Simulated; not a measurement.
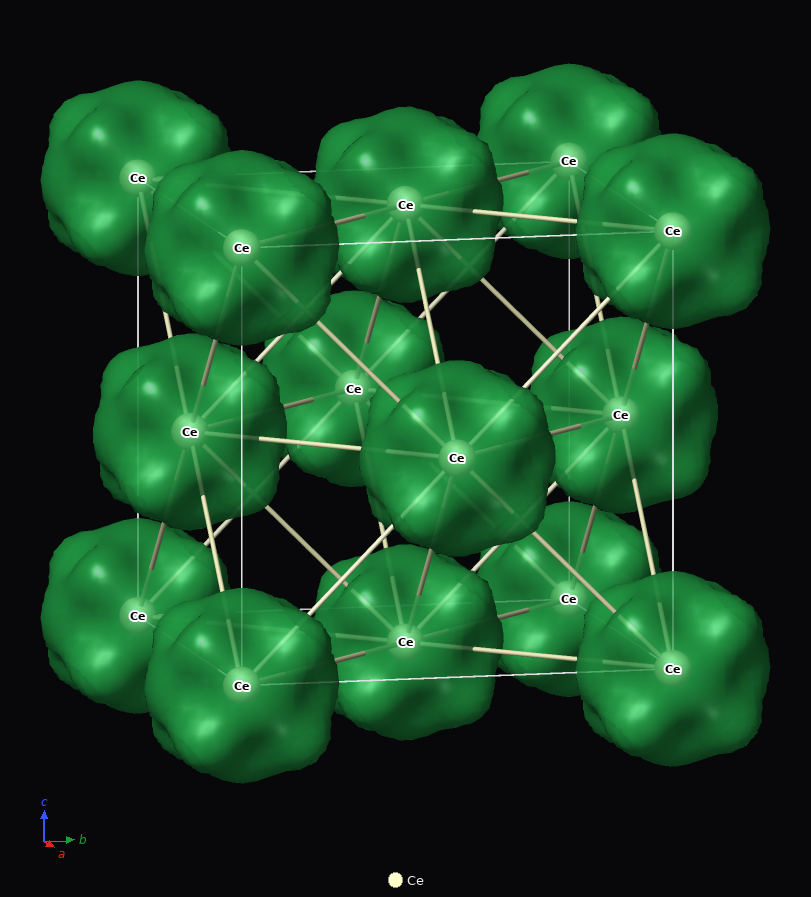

Figure. Ce. Isosurfaces of the spin density (up minus down) at +0.015 (green) and −0.015 e/Å³ (red), seen slightly off an axis. Sticks mark near contacts.

Space group Fm-3m; computed pressure about −8 GPa in this cell; the SCF solution may not be the lowest one; no Hubbard U on the f states and no spin–orbit coupling; spin-polarised.

Theory: Kohn-Sham DFT of a periodic cell, PBEsol, built-in PAW.

In a PAW calculation such maps are meaningful between the atoms, not at the nuclei.

```
CELL_PARAMETERS angstrom
5.16120 0.00000 0.00000
0.00000 5.16120 0.00000
0.00000 0.00000 5.16120
ATOMIC_POSITIONS crystal
Ce 0.00000 0.00000 0.00000
Ce 0.50000 0.50000 0.00000
Ce 0.50000 0.00000 0.50000
Ce 0.00000 0.50000 0.50000
```

### Which atoms carry the moments, and with what signs?

The largest spin moments sit on Ce: +0.7 μB (×4) in one cell of 4 atoms: parallel main moments, as the calculation's own cell holds one site of this kind. The cell of the calculation (1 atoms) carries 0.8 μB of net spin moment. Only one sign reaches the isovalue.

Timing: a run of the PBEsol single point behind this needed 7.3 s of wall time on one thread of Intel Xeon at 2.3 GHz, with a peak memory of 0.4 GiB. Command: `dft run input.yaml --threads 1 --pin off --max-ram 3584MiB --backend cpu --events-out ev --progress --plain --runs-dir out`. The host was shared, so the time is rough. The program was a development build.
